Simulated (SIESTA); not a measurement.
# Ti: 7 runs along one coordinate

System: Ti (P6₃/mmc, 2 atoms in the cell).
Method: Kohn-Sham DFT of a periodic cell, PBEsol, PseudoDojo 0.4 standard, converted to PSML, no spin polarisation (SIESTA 5.4.2).

The 7 runs differ only in the geometry, by an even scaling of the cell at fixed fractional positions. The structure derives from an entry of the Crystallography Open Database.

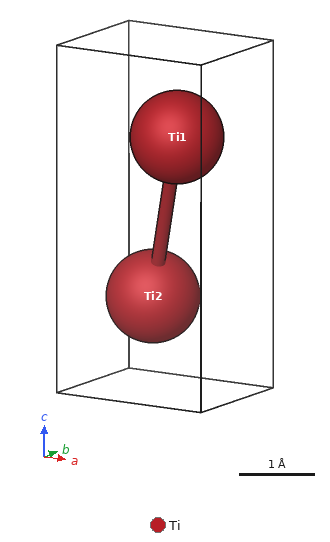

Figure 1. The structure of run 4 (ball-and-stick view of the cell of the calculation, seen slightly off an axis; atoms are numbered from 1 in the order of the input). An atom can appear more than once, as a periodic image.

## Input of run 4
```
SystemName                      Titanium
SystemLabel                     Ti
NumberOfSpecies                 1
NumberOfAtoms                   2
%block ChemicalSpeciesLabel
  1  22 Ti
%endblock ChemicalSpeciesLabel

LatticeConstant                 1.0 Ang
%block LatticeVectors
     2.9500000000     0.0000000000     0.0000000000
    -1.4750000000     2.5547749412     0.0000000000
     0.0000000000     0.0000000000     4.6800000000
%endblock LatticeVectors
AtomicCoordinatesFormat         Fractional
%block AtomicCoordinatesAndAtomicSpecies
     0.6666666667     0.3333333333     0.7500000000  1  Ti
     0.3333333333     0.6666666667     0.2500000000  1  Ti
%endblock AtomicCoordinatesAndAtomicSpecies

%block kgrid.MonkhorstPack
   10   0   0  0.0
    0  10   0  0.0
    0   0   6  0.0
%endblock kgrid.MonkhorstPack
XC.Functional                   GGA
XC.Authors                      PBEsol
PAO.BasisSize                   DZP
PAO.EnergyShift                 0.003 Ry
Mesh.Cutoff                     800 Ry
OccupationFunction              FD
ElectronicTemperature           0.05 eV
MaxSCFIterations                120
SCF.MustConverge                false
SCF.Mixer.Method                Pulay
SCF.Mixer.Weight                0.25
SCF.Mixer.History               8
SCF.DM.Tolerance                5.0e-05
SCF.H.Tolerance                 1.0e-03 eV
WriteForces                     true
Charge.Mulliken                 end
%block PAO.Basis
  Ti 5
  n=3 0 2
    3.151 0.000
  n=4 0 2
    8.703 0.000
  n=3 1 2
    3.568 0.000
  n=4 1 1
    8.703
  n=3 2 2
    6.267 0.000
%endblock PAO.Basis
```

Command:
```bash
siesta < Ti.fdf > Ti.out 2>&1
```

Run 5 differs from it as follows:
```diff
-     2.9500000000     0.0000000000     0.0000000000
-    -1.4750000000     2.5547749412     0.0000000000
-     0.0000000000     0.0000000000     4.6800000000
+     2.9695369932     0.0000000000     0.0000000000
+    -1.4847684966     2.5716944736     0.0000000000
+     0.0000000000     0.0000000000     4.7109942807
```

## Results, with one run withheld

```tsv
run	volume per atom (Å³)	free energy per atom, from the lowest run given (meV)	pressure (GPa)
1	16.577	0.45	1.47
2	16.930	0.00	−1.01
3	17.283	4.74	−3.33
4	17.636	14.58	−5.53
5	17.988	?	?
6	18.341	47.35	−9.19
7	18.694	69.46	−10.88
```

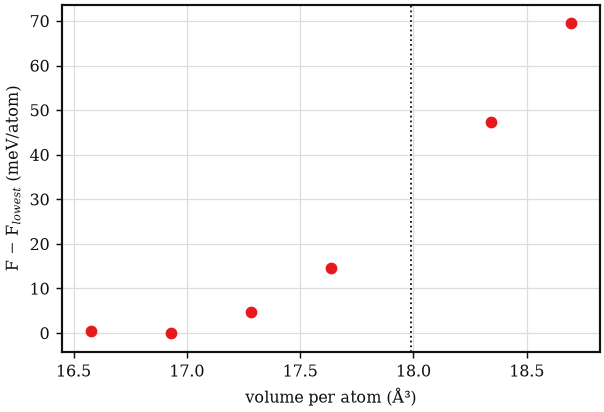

Figure 2. Free energy per atom of the runs given; the dotted line marks run 5.

Estimate the energy of run 5 from the others.

A cubic polynomial in V^(−2/3) (the Birch–Murnaghan form), fitted to the 6 runs given, misses them by at most 0.08 meV per atom. With x = V^(−2/3) − 0.14807 Å⁻², it reads F = 11.809 − 5559.2 x + 6.3137e+05 x² − 1.2241e+06 x³ (meV per atom). At run 5 it gives 28.88 meV per atom, and the run itself gives 29.00. The slope of the fit gives a pressure −dF/dV of −7.46 GPa there, and the run prints −7.49 GPa. The fit has its minimum at 16.787 Å³ per atom, where V d²F/dV² gives 121 GPa. Cell shape and fractional positions are held, so this is the stiffness under even scaling; the relaxed bulk modulus wasn't computed.

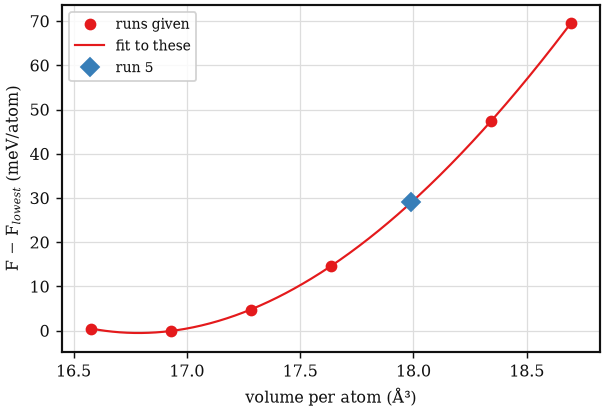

Figure 3. The fit and the withheld run.

## Some lines of the output (run 5)
```
[...]
outcell: Cell volume (Ang**3)        :     35.9766
stepf: Fermi-Dirac step function
siesta: Etot    =     -3225.723067
siesta: FreeEng =     -3225.736845
        iscf     Eharris(eV)        E_KS(eV)     FreeEng(eV)     dDmax    Ef(eV) dHmax(eV)
siesta: E_KS(eV) =            -3226.8614
siesta: E_KS - E_eggbox =     -3226.8614
siesta: Etot    =     -3226.861440
siesta: FreeEng =     -3226.881214
siesta:         Fermi =      -6.960409
siesta: Cell volume =         35.976647 Ang**3
    Orbital volume contribution        =           3.009298 eV
```

Notes: Points of doubt noted for this run: mulliken charges mean little with such far-reaching orbitals. With a small basis of atomic orbitals these values can differ much from converged plane-wave results.

Timing: 7 timed runs behind this (PBEsol single point; inputs of 2 atoms) took 69 to 84 s of wall time each (median 73 s), on one thread of Arm Neoverse V1. Launch command of the longest: `siesta Ti.fdf > Ti.out 2>&1`. The hosts were shared, so the times are rough.
